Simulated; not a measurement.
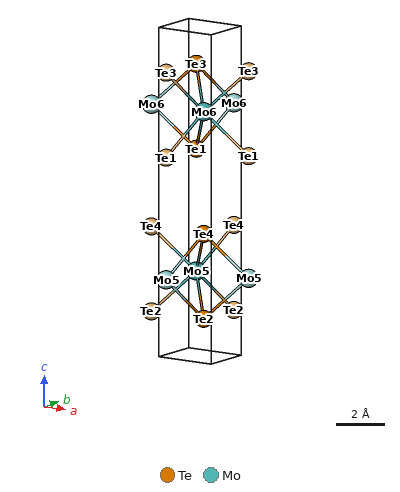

The input geometry of run 1 (ball-and-stick view of the cell of the calculation, seen slightly off an axis; neighbours outside the cell are drawn fainter; atoms are numbered from 1 in the order of the input). Near neighbours in the crystal (not all of them lie inside the picture): Te has 3 Mo at 2.72 Å; Mo has 6 Te at 2.72 Å.

## What a change does: single-point calculation on MoTe₂

System: MoTe₂ (6 atoms in the cell).
Method of run 1: DFT PBE+D3(BJ), scalar-relativistic, plane waves, PAW, no spin polarisation.

The structure derives from an entry of the Crystallography Open Database. Text and figures count atoms from 1; the logs count them from 0 in places.

## The input, run 1
```yaml
crystal:
  lattice:
    - [3.5182, 0.0, 0.0]
    - [-1.7591, 3.0468505756, 0.0]
    - [0.0, 0.0, 13.9736]
  atoms:
    - { symbol: Te, position: [0.3333333333, 0.6666666667, 0.621] }
    - { symbol: Te, position: [0.6666666667, 0.3333333333, 0.121] }
    - { symbol: Te, position: [0.3333333333, 0.6666666667, 0.879] }
    - { symbol: Te, position: [0.6666666667, 0.3333333333, 0.379] }
    - { symbol: Mo, position: [0.3333333333, 0.6666666667, 0.25] }
    - { symbol: Mo, position: [0.6666666667, 0.3333333333, 0.75] }
basis:
  ecutwfc: 420
kpoints:
  mp_grid: { grid: [12, 12, 2] }
hamiltonian:
  xc: pbe
  dispersion: d3bj
scf:
  occupations: { method: gaussian, width: 0.02 }
output:
  forces: true
  stress: true
  eigenvalues: true
  populations: true
```

Launched with:
```bash
dft run input.yaml --threads 2 --pin off --max-ram 5120MiB --backend cpu --events-out ev --progress --plain --runs-dir out
```

Hardware: 2 threads of Intel Xeon (Granite Rapids), 192 GiB of memory available, shared host.

## Output, shortened to warnings, some set-up lines, iterations and results (run 1)
```
Basis set: ecut = 420 eV, 2909 PW (Γ), exchange–correlation on 48×48×192 points (8 copies of the dense FFT grid, shifted against one another)
Symmetry: 24 space group operations
k-points: 38 of 288
Initial density: superposition of atomic densities (neutral atoms: chi_scale 0, normalization atom), corrected by the library's trained network
[...]
SCF iter   1: F=—  HF=-37836.602430 eV  |F-HF|=—  |Δ(HF+E_count)|=         —  Δρ=4.19e-3  dr2=8.78e-3  ethr=1.77e-3  ⟨swp⟩=7.9  Hψ=8352  notcnv=0  defer=3
SCF iter   2: F=—  HF=-37836.610650 eV  |F-HF|=—  |Δ(HF+E_count)|=   8.22e-3  Δρ=2.48e-3  dr2=3.04e-3  ethr=9.54e-6  ⟨swp⟩=2.0  Hψ=3431  notcnv=0  defer=104
SCF iter   3: F=—  HF=-37836.614767 eV  |F-HF|=—  |Δ(HF+E_count)|=   4.12e-3  Δρ=1.01e-3  dr2=2.77e-3  ethr=3.31e-6  ⟨swp⟩=2.0  Hψ=2892  notcnv=0  defer=104
SCF iter   4: F=—  HF=-37836.614922 eV  |F-HF|=—  |Δ(HF+E_count)|=   1.55e-4  Δρ=1.25e-4  dr2=1.93e-5  ethr=3.01e-6  ⟨swp⟩=2.0  Hψ=2395  notcnv=0  defer=104
SCF iter   5: F=—  HF=-37836.615002 eV  |F-HF|=—  |Δ(HF+E_count)|=   8.03e-5  Δρ=5.23e-5  dr2=4.51e-6  ethr=2.10e-8  ⟨swp⟩=2.4  Hψ=3279  notcnv=0  defer=104
SCF iter   6: F=—  HF=-37836.615012 eV  |F-HF|=—  |Δ(HF+E_count)|=   9.86e-6  Δρ=1.30e-5  dr2=3.17e-7  ethr=4.91e-9  ⟨swp⟩=2.0  Hψ=2702  notcnv=0  defer=104
SCF iter   7: F=-37836.615012 eV  HF=-37836.615012 eV  |F-HF|=1.69e-8  |Δ(HF+E_count)|=   3.70e-7  Δρ=4.23e-6  dr2=3.45e-8  ethr=1.09e-10  ⟨swp⟩=10.7  Hψ=8668  notcnv=0
SCF 1 converged in 7 iterations: F = -37836.615012 eV  dr2 = 3.45e-8
SCF converged after 7 iterations
Free energy (F): -37836.615012 eV
Harris-Foulkes:  -37836.615012 eV  (|F-HF|=1.69e-8)
Internal energy: -37836.615012 eV  (E = F + TS)
E sigma→0 (E₀):  -37836.615012 eV
Fermi energy:    12.857328 eV
--- Per-component energies (eV) ---
  E_band       = -1144.059905
  E_kinetic    = 1609.780761
  E_local      = -7394.324335  (includes V_loc(G=0)·N_el)
  E_nonlocal   = -952.599069
  E_hartree    = 4140.464468
  E_xc         = -866.129615
  E_vxc        = -877.432869  (∫ρ·V_xc dr)
  E_paw        = -25053.964572  (= ΣΔE_a)
  E_vpaw       = -1810.418055  (= ΣTr[D̂ρ^β])
  E_aug_tail   = -0.000600  (compensation charges beyond the density's cutoff)
  E_ewald      = -9316.621616
  E_disp       = -3.220435  (pairwise vdW)
  E_smearing   = -0.000000  (= −TS)
  E_closure    = 0.000000  (closes the sum)
  Σ components = -37836.615012   (vs F -37836.615012, Δ=0.00e0)
--- Forces (eV/Å), atoms counted from 1 ---
  atom   1  Te     0.00000000     0.00000000    -0.16637821
  atom   2  Te    -0.00000000    -0.00000000    -0.16637821
  atom   3  Te     0.00000000     0.00000000     0.16637821
  atom   4  Te     0.00000000    -0.00000000     0.16637821
  atom   5  Mo     0.00000000     0.00000000     0.00000000
  atom   6  Mo     0.00000000    -0.00000000     0.00000000
  max |Σ_I F_I| component: 2.78e-17 eV/Å
--- Stress (GPa, compression-positive) ---
       -0.754269       0.000000       0.000000
       -0.000000      -0.754269       0.000000
        0.000000       0.000000      -0.077484
  P = ⅓ Tr σ = -0.5287 GPa (-5.287 kbar)
--- Löwdin populations: 6 sites ---
  site symbol       q [e]
     0     Te     15.8708
     1     Te     15.8708
     2     Te     15.8708
     3     Te     15.8708
     4     Mo     14.0619
     5     Mo     14.0619
  spilling = 0.004270 (of n_electrons = 92.000000)
```

The input of run 2 differs as follows (lines with − go, lines with + come):
```diff
-  mp_grid: { grid: [12, 12, 2] }
+  mp_grid: { grid: [12, 11, 3] }
+  max_iter: 50
-  populations: true
```

How does run 2 compare with run 1?

The free energy of run 2 is 0.08 meV per atom lower, which comes mainly from the change of mesh; a solver setting shouldn't move a converged energy. The number of SCF iterations is the same. The irreducible k-points go from 38 to 134. On the same kind of shared host run 2 took about 2.7 times as long.

## Output, shortened to warnings, some set-up lines, iterations and results (run 2)
```
Warning: crystal.symmetry: narrowed to the stabiliser of the k-point mesh — unitary ops 24 → 4; excluded 20 operations that carry a point of the 12×11×3 mesh (shift [0, 0, 0]) off the mesh (the run samples exactly the mesh kpoints.mp_grid names, as under crystal.symmetry.detect: false, and its converged state has the mesh's symmetry, not the crystal's; ε∞, the Born charges and the force constants …
Basis set: ecut = 420 eV, 2909 PW (Γ), exchange–correlation on 48×48×192 points (8 copies of the dense FFT grid, shifted against one another)
Symmetry: 4 space group operations
k-points: 134 of 396
Initial density: superposition of atomic densities (neutral atoms: chi_scale 0, normalization atom), corrected by the library's trained network
[...]
SCF iter   1: F=—  HF=-37836.602906 eV  |F-HF|=—  |Δ(HF+E_count)|=         —  Δρ=4.19e-3  dr2=8.77e-3  ethr=1.77e-3  ⟨swp⟩=7.6  Hψ=29232  notcnv=0  defer=8
SCF iter   2: F=—  HF=-37836.611120 eV  |F-HF|=—  |Δ(HF+E_count)|=   8.21e-3  Δρ=2.47e-3  dr2=3.04e-3  ethr=9.53e-6  ⟨swp⟩=2.0  Hψ=12090  notcnv=0  defer=375
SCF iter   3: F=—  HF=-37836.615235 eV  |F-HF|=—  |Δ(HF+E_count)|=   4.11e-3  Δρ=1.01e-3  dr2=2.78e-3  ethr=3.31e-6  ⟨swp⟩=2.0  Hψ=10176  notcnv=0  defer=241
SCF iter   4: F=—  HF=-37836.615390 eV  |F-HF|=—  |Δ(HF+E_count)|=   1.55e-4  Δρ=1.25e-4  dr2=1.94e-5  ethr=3.02e-6  ⟨swp⟩=2.0  Hψ=8474  notcnv=0  defer=241
SCF iter   5: F=—  HF=-37836.615473 eV  |F-HF|=—  |Δ(HF+E_count)|=   8.31e-5  Δρ=5.28e-5  dr2=4.60e-6  ethr=2.11e-8  ⟨swp⟩=2.3  Hψ=11194  notcnv=0  defer=241
SCF iter   6: F=—  HF=-37836.615483 eV  |F-HF|=—  |Δ(HF+E_count)|=   1.01e-5  Δρ=1.31e-5  dr2=3.25e-7  ethr=5.00e-9  ⟨swp⟩=2.0  Hψ=9533  notcnv=0  defer=241
SCF iter   7: F=-37836.615483 eV  HF=-37836.615483 eV  |F-HF|=1.69e-8  |Δ(HF+E_count)|=   3.74e-7  Δρ=4.28e-6  dr2=3.54e-8  ethr=1.09e-10  ⟨swp⟩=10.4  Hψ=28974  notcnv=0
SCF 1 converged in 7 iterations: F = -37836.615483 eV  dr2 = 3.54e-8
SCF converged after 7 iterations
Free energy (F): -37836.615483 eV
Harris-Foulkes:  -37836.615483 eV  (|F-HF|=1.69e-8)
Internal energy: -37836.615483 eV  (E = F + TS)
E sigma→0 (E₀):  -37836.615483 eV
Fermi energy:    12.847369 eV
--- Per-component energies (eV) ---
  E_band       = -1144.070131
  E_kinetic    = 1609.776814
  E_local      = -7394.311735  (includes V_loc(G=0)·N_el)
  E_nonlocal   = -952.599399
  E_hartree    = 4140.454156
  E_xc         = -866.128587
  E_vxc        = -877.431540  (∫ρ·V_xc dr)
  E_paw        = -25053.964081  (= ΣΔE_a)
  E_vpaw       = -1810.417261  (= ΣTr[D̂ρ^β])
  E_aug_tail   = -0.000600  (compensation charges beyond the density's cutoff)
  E_ewald      = -9316.621616
  E_disp       = -3.220435  (pairwise vdW)
  E_smearing   = -0.000000  (= −TS)
  E_closure    = 0.000000  (closes the sum)
  Σ components = -37836.615483   (vs F -37836.615483, Δ=0.00e0)
--- Forces (eV/Å), atoms counted from 1 ---
  atom   1  Te    -0.00000278    -0.00000120    -0.16684305
  atom   2  Te     0.00000278     0.00000120    -0.16684305
  atom   3  Te    -0.00000278    -0.00000120     0.16684305
  atom   4  Te     0.00000278     0.00000120     0.16684305
  atom   5  Mo    -0.00000915    -0.00000551     0.00000000
  atom   6  Mo     0.00000915     0.00000551     0.00000000
  max |Σ_I F_I| component: 5.55e-17 eV/Å
--- Stress (GPa, compression-positive) ---
       -0.754464       0.000150       0.000000
        0.000150      -0.754810       0.000000
        0.000000       0.000000      -0.084818
  P = ⅓ Tr σ = -0.5314 GPa (-5.314 kbar)
```

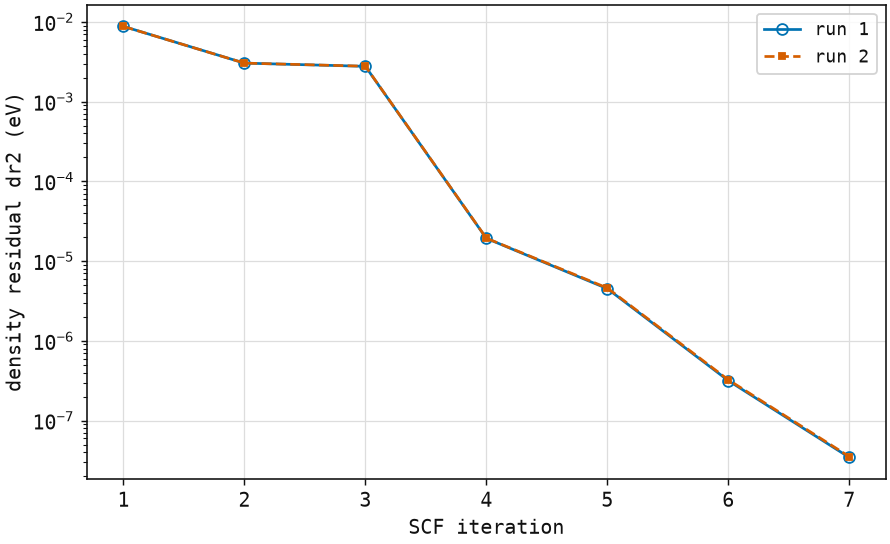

Convergence of the two runs: density residual dr2 against the SCF iteration. Run 1 takes 7 iterations in all, and run 2 takes 7.

## The two runs side by side

| quantity | run 1 | run 2 |
| --- | --- | --- |
| outcome | converged | converged |
| free energy per atom (eV) | −6306.1025 | −6306.1026 |
| gap on the mesh (eV) | 0.76 | 0.74 |
| pressure (GPa) | −0.53 | −0.53 |
| largest force (eV/Å) | 0.166 | 0.167 |
| SCF iterations | 7 | 7 |
| irreducible k-points | 38 | 134 |
| plane waves at Γ | 2909 | 2909 |
| wall time (shared host) | 4.6 s | 13 s |

For run 2: This input holds a deliberate fault: a mesh that breaks the symmetry (`kpoints.mp_grid.grid`). It hardly changed the energy here: the run converged to that of the sound run within 1 meV per atom. Warnings: the k-point mesh lowers the symmetry that the run can use.
